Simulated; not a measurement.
Consider Ac.

```
Ac
1.0
     5.31100    0.00000    0.00000
     0.00000    5.31100    0.00000
     0.00000    0.00000    5.31100
Ac
4
Direct
  0.00000 0.00000 0.00000
  0.50000 0.50000 0.00000
  0.50000 0.00000 0.50000
  0.00000 0.50000 0.50000
```

Space group Fm-3m.

Method: Kohn-Sham DFT of a periodic cell, PBE with D3(BJ), spin-orbit coupling, built-in PAW.

Question: Predict the electron localisation function between the atoms.

Answer: Ac–Ac (3.76 Å): the ELF is about 0.15 at the midpoint; no shared electron pair shows on this line.

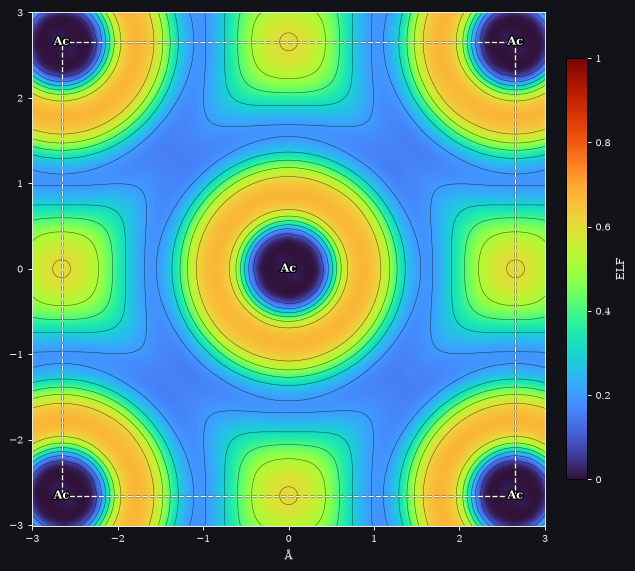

Computed electron localisation function on the (100) plane of the conventional cell. 

In a PAW calculation such maps are meaningful between the atoms, not at the nuclei.

Time and hardware: the PBE+D3(BJ) single point with spin-orbit coupling behind this took 8.1 s (wall time) on 2 threads of Intel Xeon Platinum 8488C (Sapphire Rapids), with a peak memory of 0.71 GiB. The host was shared with other jobs. The program was a development build.
